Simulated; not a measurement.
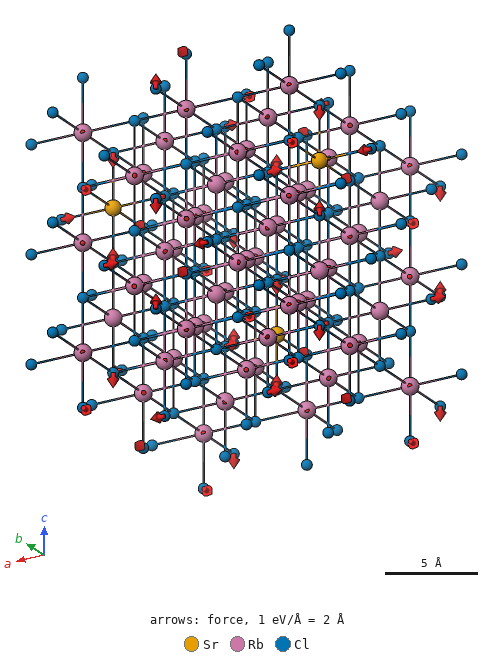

Starting geometry of a defect cell of composition Rb15SrCl16 with the computed forces as red arrows. Style: ball-and-stick. Shown: the conventional cell (2 times the calculation's cell) (origin shifted), from a free direction. Lengths and directions refer to the drawn axes.

Case: Sr on a Rb site (a), charge +0, atoms relaxed at the host's cell.

Computed with an electronic-structure code, DFT PBEsol, scalar-relativistic, plane waves, PAW. Settings: plane-wave cutoff 420 eV; k-point mesh 2 × 2 × 2; occupations gaussian; smearing width 0.01 eV; mesh shifted by (0.5, 0.5, 0.5); collinear spin; atoms relaxed in a fixed cell; force threshold 0.025 eV/Å; at most 45 steps.

Q: Is this structure relaxed? If not, where do the atoms go?

A: It isn't relaxed: the largest force vector, on Cl atoms, is 0.47 eV/Å. The atoms end up moving mostly along the starting forces (cosine between the two patterns 0.97). The largest moves, 0.35 Å, are those of Cl atoms. Largest moves by element: Cl 0.35 Å, Rb 0.01 Å. Sr stays in place. The lattice vectors keep their values. Among the contacts that change: Cl–Rb 3.270 → 3.622 Å, Cl–Sr 3.270 → 2.919 Å, Cl–Rb 3.270 → 3.298 Å, Cl–Rb 3.270 → 3.262 Å. Bond angles that change, for instance: Rb–Cl–Rb 180.0° → 167.5°, Cl–Rb–Cl 90.0° → 77.5°, Cl–Rb–Cl 180.0° → 173.6°. The energy falls by 0.695 eV per cell of the calculation in 3 geometry steps. Largest force component: 0.47 eV/Å at the start, 0.0012 eV/Å at the end. The run took 76 s on 4 threads of Arm Neoverse V1, with other jobs on the host, peak memory 3.1 GiB.
